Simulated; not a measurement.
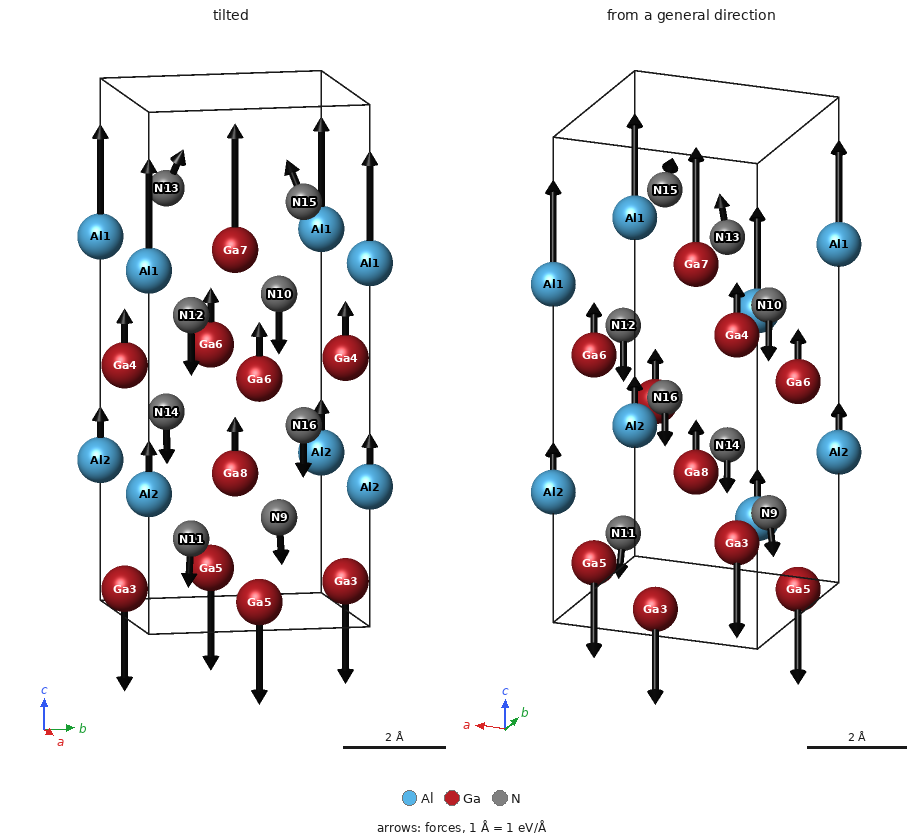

This spheres-only model is shown slightly off an axis and from a general direction. One simulation cell is outlined, and atoms on its boundary appear in each equivalent place. The arrows are the computed forces on the atoms.

System: AlGa$_{3}$N$_{4}$. All computed values are from the program, DFT PBEsol, scalar-relativistic, plane waves, PAW. Settings: a basis cut at 420 eV, Brillouin-zone sampling on a 6×6×3 mesh, Gaussian smearing of 0.05 eV, no spin polarisation.

Question: Do the forces show a relaxed structure?

Answer: No. The atoms still feel forces of up to about 2.1 eV/Å, far above a usual threshold of 0.01 to 0.03 eV/Å.

The cell started as a structure listed in the Materials Project. The crystal was then opened or pressed together across a cut. The program was used for an electronic-structure calculation on it.

The PBEsol single point behind this (16 atoms in its input) took 31 s of wall time on 2 threads of Arm Neoverse V1, with a peak memory of 0.63 GiB. The host was shared, and the program was a development build.
